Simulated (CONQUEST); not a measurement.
**A series of single points on MgO$_{2}$**

System: MgO$_{2}$ (12 atoms in the cell).
Method: Kohn-Sham DFT of a periodic cell, PBE, PseudoDojo NC PBE, no spin polarisation (CONQUEST 1.3).

The 7 runs differ only in the geometry, by an even scaling of the cell at fixed fractional positions. The structure derives from a Materials Project entry.

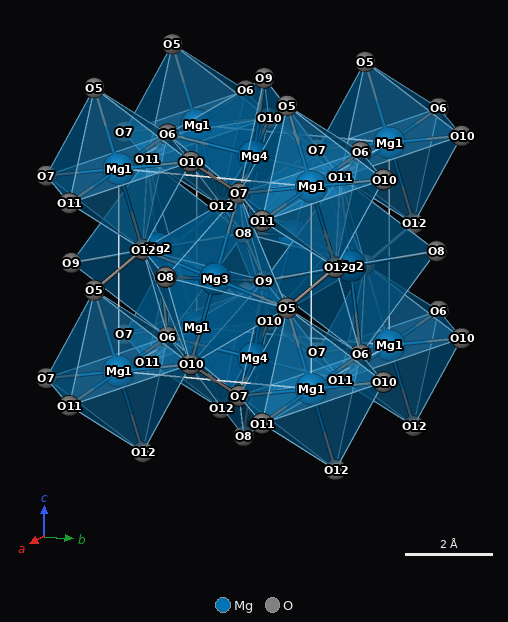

Figure 1. The structure of run 4 (polyhedral view of the cell of the calculation, seen slightly off an axis; polyhedra are completed across the faces of the cell; atoms are numbered from 1 in the order of the input).

### Input of run 4
```
IO.Title MgO2
IO.Coordinates coords.dat
IO.FractionalAtomicCoords T
IO.Iprint 2
IO.Iprint_init 1
General.NumberOfSpecies 2
General.PseudopotentialType hamann
AtomMove.TypeOfRun static
AtomMove.FullStress T
Grid.PointsAlongX 60
Grid.PointsAlongY 60
Grid.PointsAlongZ 60
DM.SolutionMethod diagon
Diag.MPMesh T
Diag.GammaCentred T
Diag.MPMeshX 6
Diag.MPMeshY 6
Diag.MPMeshZ 6
Diag.kT 0.00183747
minE.SCTolerance 1e-6
SC.MaxIters 100
IO.AtomChargeOutput T
%block ChemicalSpeciesLabel
1 24.310 Mg
2 16.000 O
%endblock
```

Command:
```bash
Conquest
```

Lattice vectors (Å) and fractional positions of run 4:
```
   4.828612    0.000000    0.000000
   0.000000    4.828612    0.000000
   0.000000    0.000000    4.828612
Mg  0.000000  0.000000  0.000000
Mg  0.500000  0.000000  0.500000
Mg  0.000000  0.500000  0.500000
Mg  0.500000  0.500000  0.000000
O   0.089424  0.910576  0.410576
O   0.589424  0.089424  0.089424
O   0.910576  0.589424  0.910576
O   0.410576  0.410576  0.589424
O   0.589424  0.589424  0.410576
O   0.089424  0.410576  0.089424
O   0.410576  0.910576  0.910576
O   0.910576  0.089424  0.589424
```

Run 6 has the same physical settings and fractional positions; its lattice vectors (Å) are:
```
   4.892154    0.000000    0.000000
   0.000000    4.892154    0.000000
   0.000000    0.000000    4.892154
```

### Results, with one run withheld

| run | volume per atom (Å³) | free energy per atom, from the lowest run given (meV) | pressure (GPa) | gap on the mesh (eV) |
| --- | --- | --- | --- | --- |
| 1 | 8.819 | 53.87 | 19.76 | 4.25 |
| 2 | 9.007 | 33.54 | 15.06 | 4.12 |
| 3 | 9.194 | 18.38 | 10.75 | 3.99 |
| 4 | 9.382 | 7.87 | 7.15 | 3.88 |
| 5 | 9.569 | 1.49 | 3.75 | 3.77 |
| 6 | 9.757 | ? | ? | ? |
| 7 | 9.945 | 0.00 | −2.23 | 3.56 |

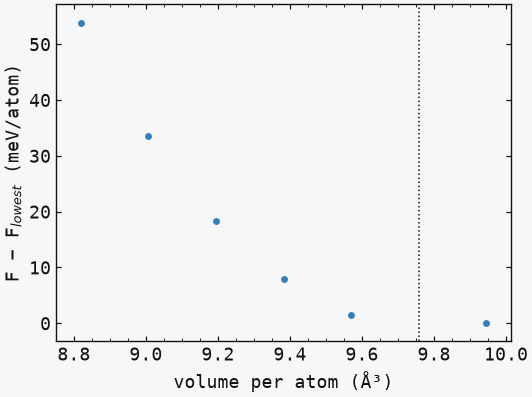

Figure 2. Free energy per atom of the runs given; the dotted line marks run 6.

What should run 6 give?

A cubic polynomial in V^(−2/3) (the Birch–Murnaghan form), fitted to the 6 runs given, misses them by at most 0.04 meV per atom. With x = V^(−2/3) − 0.22601 Å⁻², it reads F = 11.519 + 3321.6 x + 2.1877e+05 x² − 48251 x³ (meV per atom). At run 6 it gives −1.00 meV per atom, and the run itself gives −0.99. The slope of the fit gives a pressure −dF/dV of 0.60 GPa there, and the run prints 0.58 GPa. The fit has its minimum at 9.795 Å³ per atom, where V d²F/dV² gives 153 GPa. Cell shape and fractional positions are held, so this is the stiffness under even scaling; the relaxed bulk modulus wasn't computed. The gap on the mesh goes, without turning, from 4.25 eV in run 1 to 3.56 eV in run 7; run 6 has 3.66 eV. These are gaps of this functional on this mesh, which can miss the band edges; they aren't the measured gap.

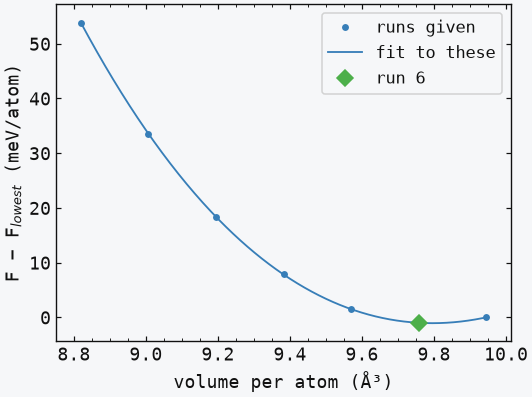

Figure 3. The fit and the withheld run.

### Some lines of the output (run 6)
```
[...]
      Using Fermi-Dirac smearing
          DFT Total Energy                 :      -369.644926467553091 Ha
          DFT Total Energy                 :      -369.780429816494348 Ha
          DFT Total Energy                 :      -369.783805892704038 Ha
          DFT Total Energy                 :      -369.784086498885131 Ha
          DFT Total Energy                 :      -369.784106334848332 Ha
          DFT Total Energy                 :      -369.784106363834780 Ha
      |* DFT total energy        =      -369.784106363834780 Ha
    force: Average pressure:      0.57971820 GPa
```

Notes: Points of doubt noted for this run: small atomic basis. With a small basis of atomic orbitals these values can differ much from converged plane-wave results.

Timing: 7 timed runs behind this (PBE equation of state) took 93 s to 1.8 min of wall time each (median 1.7 min), on one thread of Intel Xeon Platinum 8488C (Sapphire Rapids). The hosts were shared, so the times are rough.
